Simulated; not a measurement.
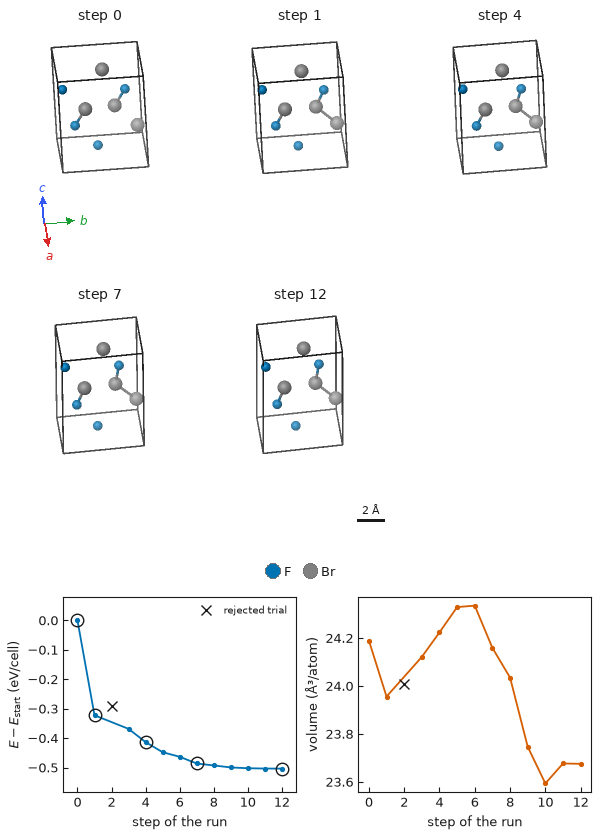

Frames of a relaxation of crystalline BrF (set up in Cm), marked on the history of the run. Style: ball-and-stick. Shown: the cell of the calculation, from a free direction.

Case: 4 of 8 F sites taken by Br, cell and atoms relaxed.

Computed with DFT PBE+D3(BJ), scalar-relativistic, plane waves, PAW. (plane-wave cutoff 420 eV; k-point mesh 8 × 4 × 8; occupations gaussian; smearing width 0.02 eV; no spin polarisation; cell and atoms relaxed; force threshold 0.015 eV/Å; at most 60 steps)

**Describe the path.**

The run was cut off at its time limit before the relaxation converged, so the last structure is only a point on the way. The atom that moves furthest relative to the cell is a Br atom (0.41 Å along [1 2 2]). By element the largest moves are Br 0.41 Å, F 0.35 Å. The volume changes by −2.1 %, with a 3.705 → 3.875 Å (+4.6 %), b 6.556 → 6.072 Å (−7.4 %), c 8.191 → 8.289 Å (+1.2 %), α 92.9° → 87.2°, β 103.1° → 103.5°. Some distances before and after: Br–F 2.925 → 2.197 Å, Br–Br 2.925 → 2.413 Å, Br–F 1.852 → 2.017 Å, Br–F 1.852 → 1.820 Å. New near contacts form: Br–Br (2.92 → 2.41 Å). The space group stays Cm (No. 8). Over 11 accepted moves (12 points after the start) the energy falls by 0.503 eV per cell of the calculation. The largest force component goes from 0.8 to 0.03 eV/Å. Pressure: −1.59 GPa at the start and 0.03 GPa at the end. The line search rejected the trial step at point 2 of the run, counted from 0. From step 0 to 1: a Br atom moves most (0.19 Å), volume −1.0 %, energy −0.322 eV per cell of the calculation. From step 1 to 4: an F atom moves most (0.16 Å), volume +1.1 %, energy −91.1 meV per cell of the calculation. From step 4 to 7: Br and F atoms move most (0.19 Å), volume −0.3 %, energy −72.6 meV per cell of the calculation. From step 7 to 12: an F atom moves most (0.11 Å), volume −2.0 %, energy −17.5 meV per cell of the calculation.

Time and hardware: the PBE+D3(BJ) cell relaxation behind this (8 atoms in its input) was stopped at its time limit after 14 min of wall time on one thread of Arm Neoverse V1, with a peak memory of 0.63 GiB. Command: `dft run input.yaml --threads 1 --pin off --max-ram 2560MiB --backend cpu --events-out ev --progress --plain --runs-dir out`. The host was shared, so the time is rough. The program was a development build.
